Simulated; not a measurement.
## Single-point calculation of La3Al

System: La3Al (8 atoms in the cell).
Method: DFT, PBEsol, plane waves, PAW, no spin polarisation.

The structure derives from a Materials Project entry. Figures and captions count atoms from 1; the log counts them from 0 in places.

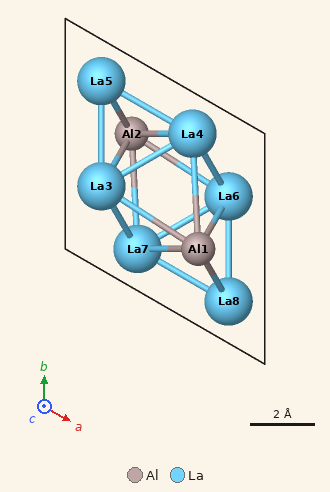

The structure as given in the input (ball-and-stick view of the cell of the calculation, along the c axis; atoms are numbered from 1 in the order of the input). An atom can appear more than once, as a periodic image.

**Input file**
```yaml
crystal:
  lattice:
    - [7.2217737485, 0.0, 0.0]
    - [-3.6108868743, 6.2542395266, 0.0]
    - [0.0, 0.0, 5.471765236]
  atoms:
    - { symbol: Al, position: [0.6666666667, 0.3333333333, 0.75] }
    - { symbol: Al, position: [0.3333333333, 0.6666666667, 0.25] }
    - { symbol: La, position: [0.1813172748, 0.3626345495, 0.75] }
    - { symbol: La, position: [0.6373654505, 0.8186827252, 0.75] }
    - { symbol: La, position: [0.1813172748, 0.8186827252, 0.75] }
    - { symbol: La, position: [0.8186827252, 0.6373654505, 0.25] }
    - { symbol: La, position: [0.3626345495, 0.1813172748, 0.25] }
    - { symbol: La, position: [0.8186827252, 0.1813172748, 0.25] }
basis:
  ecutwfc: 420
kpoints:
  mp_grid: { grid: [6, 6, 6] }
hamiltonian:
  xc: pbesol
scf:
  occupations: { method: gaussian, width: 0.05 }
  mixing: { preconditioner: kerker_dos }
output:
  forces: true
  eigenvalues: true
  stress: true
```

Machine: 8 threads of Arm Neoverse V2, 24 GiB of memory available, shared host.

Launch command:
```bash
dft run input.yaml --threads 8 --pin off --max-ram 14336MiB --backend cpu --events-out ev --progress --plain --runs-dir out
```

**What the program printed**
```
Engine: dft, aarch64-unknown-linux-gnu
Pseudopotentials: kind: paw
Pseudopotential: Al, paw, valence charge 3, recommended cutoff 420 eV (normal), Al.paw
Pseudopotential: La, paw, valence charge 11, recommended cutoff 420 eV (normal), La.paw
Functional definition: PBEsol
  exchange = pbesol_x
  correlation = pbesol_c
Crystal: 8 atoms, lattice volume = 247.142 Å³
Basis set: ecut = 420 eV, 4807 PW (Γ), exchange–correlation on 100×100×80 points (8 copies of the dense FFT grid, shifted against one another)
Bands: 44, of which v1, the nominal top of the filled ones, is band 36 counted from 1 (35 counted from 0)
Symmetry: 24 space group operations
Space group: P63/mmc (ITA 194), of the structure as read, at distance tolerance 6.3e-5 Å
k-points: 28 of 216
Non-local potential: Al, projectors of the file, l = 0: 2, l = 1: 2, l = 2: 1
Non-local potential: La, projectors of the file, l = 0: 3, l = 1: 2, l = 2: 2, l = 3: 3
PAW form: soft (Blöchl's): semilocal exchange-correlation on the pseudo side does not see the compensation charge
PAW frozen core: Al, regenerated for the run's functional, and the local potential with it (the file was generated under x = pbe(κ = 0.804, μ = 0.2195149727645171), c = pbe(β = 0.06672455060314922))
PAW frozen core: La, regenerated for the run's functional, and the local potential with it (the file was generated under x = pbe(κ = 0.804, μ = 0.2195149727645171), c = pbe(β = 0.06672455060314922))
PAW one-centre angular grid: Al, 110 points (default); XC on 64 Gauss nodes
PAW one-centre angular grid: La, 590 points (default); XC on 64 Gauss nodes
Initial density: superposition of atomic densities (neutral atoms: chi_scale 0, normalization atom), corrected by the library's trained network
Initial wavefunctions: pseudopotential atomic-orbital guess
Functional: x = pbesol(κ = 0.804, μ = 0.12345679012345678), c = pbesol(β = 0.046)
SCF iter   1: F=—  HF=-38018.370305 eV  |F-HF|=—  |Δ(HF+E_count)|=         —  Δρ=3.32e-3  dr2=2.00e-2  ethr=1.77e-3  ⟨swp⟩=6.1  Hψ=6076  notcnv=0
SCF iter   2: F=—  HF=-38018.361987 eV  |F-HF|=—  |Δ(HF+E_count)|=   8.32e-3  Δρ=2.07e-3  dr2=8.36e-3  ethr=2.77e-5  ⟨swp⟩=2.2  Hψ=2636  notcnv=0  defer=59
SCF iter   3: F=—  HF=-38018.361262 eV  |F-HF|=—  |Δ(HF+E_count)|=   7.24e-4  Δρ=3.72e-4  dr2=3.69e-4  ethr=1.16e-5  ⟨swp⟩=3.0  Hψ=2344  notcnv=0  defer=59
SCF iter   4: F=—  HF=-38018.361208 eV  |F-HF|=—  |Δ(HF+E_count)|=   5.46e-5  Δρ=8.92e-5  dr2=1.99e-5  ethr=5.13e-7  ⟨swp⟩=2.4  Hψ=2012  notcnv=0  defer=59
SCF iter   5: F=—  HF=-38018.361178 eV  |F-HF|=—  |Δ(HF+E_count)|=   3.01e-5  Δρ=3.17e-5  dr2=2.41e-6  ethr=2.76e-8  ⟨swp⟩=2.0  Hψ=2107  notcnv=0  defer=59
SCF iter   6: F=-38018.361178 eV  HF=-38018.361178 eV  |F-HF|=7.19e-9  |Δ(HF+E_count)|=   5.99e-8  Δρ=5.31e-6  dr2=8.09e-8  ethr=1.39e-10  ⟨swp⟩=13.2  Hψ=6284  notcnv=0
SCF 1 converged in 6 iterations: F = -38018.361178 eV  dr2 = 8.09e-8
  greatest PAW one-centre occupation: 0.973 electrons in one spin orbital (limit 2), on the La atom at site 7 (counted from 0), in its partial waves of l = 0
SCF converged after 6 iterations
Free energy (F): -38018.361178 eV
Harris-Foulkes:  -38018.361178 eV  (|F-HF|=7.19e-9)
Internal energy: -38018.348729 eV  (E = F + TS)
E sigma→0 (E₀):  -38018.354953 eV
Entropy (-TS):   -0.012449 eV (-1.556 meV/atom)
Fermi energy:    10.735410 eV
--- Per-component energies (eV) ---
  E_band       = -244.245268
  E_kinetic    = 1203.703879
  E_local      = -2113.285143  (includes V_loc(G=0)·N_el)
  E_nonlocal   = 600.431007
  E_hartree    = 700.494897
  E_xc         = -908.739620
  E_vxc        = -941.796712  (∫ρ·V_xc dr)
  E_paw        = -32879.986985  (= ΣΔE_a)
  E_vpaw       = -394.287427  (= ΣTr[D̂ρ^β])
  E_aug_tail   = -0.000006  (compensation charges beyond the density's cutoff)
  E_ewald      = -4622.022094
  E_core_change = 1.055335  (= ΣΔE_core)
  E_smearing   = -0.012449  (= −TS)
  E_closure    = 0.000000  (closes the sum)
  Σ components = -38018.361178   (vs F -38018.361178, Δ=0.00e0)
--- Forces (eV/Å), atoms counted from 1 ---
  atom   1  Al     0.00000000     0.00000000     0.00000000
  atom   2  Al    -0.00000000    -0.00000000     0.00000000
  atom   3  La    -0.00000000     0.05745914     0.00000000
  atom   4  La    -0.04976108    -0.02872957     0.00000000
  atom   5  La     0.04976108    -0.02872957     0.00000000
  atom   6  La     0.00000000    -0.05745914     0.00000000
  atom   7  La     0.04976108     0.02872957     0.00000000
  atom   8  La    -0.04976108     0.02872957     0.00000000
  max |Σ_I F_I| component: 1.04e-17 eV/Å
--- Stress (GPa, compression-positive) ---
       -2.353701      -0.000000       0.000000
       -0.000000      -2.353701       0.000000
        0.000000       0.000000      -2.236814
  P = ⅓ Tr σ = -2.3147 GPa (-23.147 kbar)
--- Band table (eV; the first three rows and the last of 28) ---
  k-point 0: bands = ["-22.0859", "-21.8506", "-21.8026", "-21.8026", "-21.6897", "-21.6897", "-6.7772", "-6.3910", "-6.3769", "-6.0540", "-6.0540", "-5.9274", "-5.9274", "-5.8153", "-5.8153", "-5.4082", "-5.2424", "-5.2424", "-5.1477", "-4.9387", "-4.9387", "-4.8637", "-4.8637", "-4.8012", "5.4690", "6.0998", "8.4876", "8.7405", "9.4849", "9.4849", "9.6289", "9.6289", "9.7066", "10.0941", "10.4302", "10.4302", "10.4790", "10.4790", "11.8044", "11.8146", "11.8146", "11.8814", "11.9308", "12.1947"]
  k-point 1: bands = ["-22.0705", "-21.8667", "-21.7950", "-21.7950", "-21.6972", "-21.6972", "-6.7637", "-6.5170", "-6.2027", "-6.1777", "-6.1777", "-6.0067", "-6.0067", "-5.6334", "-5.6334", "-5.3704", "-5.2305", "-5.2126", "-5.2126", "-4.9401", "-4.9401", "-4.8598", "-4.8598", "-4.8451", "5.6573", "6.0518", "8.5549", "8.8366", "9.5648", "9.5648", "9.6678", "9.7677", "9.7677", "10.0816", "10.2218", "10.2218", "10.4369", "10.4369", "11.7878", "11.7878", "11.8391", "11.9377", "11.9468", "12.3080"]
  k-point 2: bands = ["-22.0281", "-21.9104", "-21.7742", "-21.7742", "-21.7177", "-21.7177", "-6.7271", "-6.6089", "-6.2788", "-6.2788", "-6.1587", "-6.1587", "-5.9754", "-5.4434", "-5.3816", "-5.3816", "-5.2653", "-5.1787", "-5.1787", "-4.9625", "-4.9386", "-4.9386", "-4.8721", "-4.8721", "6.0269", "6.0429", "8.3189", "9.2008", "9.6659", "9.6659", "9.8858", "9.8924", "9.8924", "10.1651", "10.1651", "10.2759", "10.5537", "10.5537", "11.4828", "11.5927", "11.5927", "11.8026", "11.9778", "12.1310"]
  k-point 27: bands = ["-21.9409", "-21.9409", "-21.7765", "-21.7765", "-21.7461", "-21.7461", "-6.3806", "-6.3806", "-6.2554", "-6.2554", "-5.9807", "-5.9807", "-5.8173", "-5.8173", "-5.6423", "-5.6423", "-5.4954", "-5.4954", "-5.0430", "-5.0430", "-4.9065", "-4.9065", "-4.8956", "-4.8956", "6.5552", "6.5552", "8.9097", "8.9097", "9.6441", "9.6441", "9.8808", "9.8808", "10.1384", "10.1384", "10.7889", "10.7889", "10.9216", "10.9216", "11.0611", "11.0611", "11.5191", "11.5191", "12.1454", "12.1454"]
```

**Results in brief**

| quantity | value |
| --- | --- |
| outcome | converged |
| space group (tolerance 0.01 Å) | P6₃/mmc (194) |
| electrons treated | 72 |
| free energy | −38018.3612 eV |
| Fermi energy | 10.735 eV |
| gap on the k-point mesh | none (metallic) |
| pressure | −2.31 GPa |
| largest force (length of the vector) | 0.057 eV/Å |
| wall time | 3.1 s (CPU time 23 s) |
| peak memory | 1.1 GiB |

**Remarks**

Settings chosen away from the usual ones: scf.mixing.preconditioner set to kerker_dos; hamiltonian.xc set to pbesol (from pbe).
